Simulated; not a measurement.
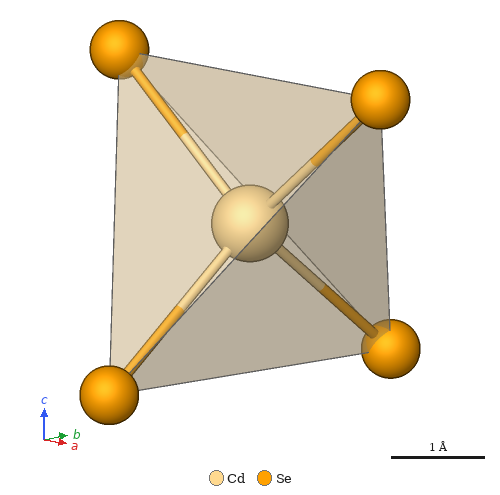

Coordination of Cd in ZnCdSe2 (P-4m2). The shape measure S (0 to 100) is the computed least-squares distance from an ideal polyhedron; S = 0 means ideal. The structure is the input geometry of an electronic-structure calculation and need not be at equilibrium.

**Name the coordination polyhedron and say how regular it is.**

CdSe4: a slightly distorted tetrahedron (coordination number 4, S = 0.26; next best see-saw, S = 9.0).

**Does the central atom sit at the centroid of its ligands?**

Yes, to within 0.01 Å; the site symmetry is -4m2.

**How long are the bonds?**

4 × Cd–Se 2.64 Å. The next neighbour, not counted, lies at 4.15 Å.

Timing: the PBE single point behind this (4 atoms in its input) was stopped at its time limit after 19 s of wall time on one thread (processor not recorded). The program was a development build.
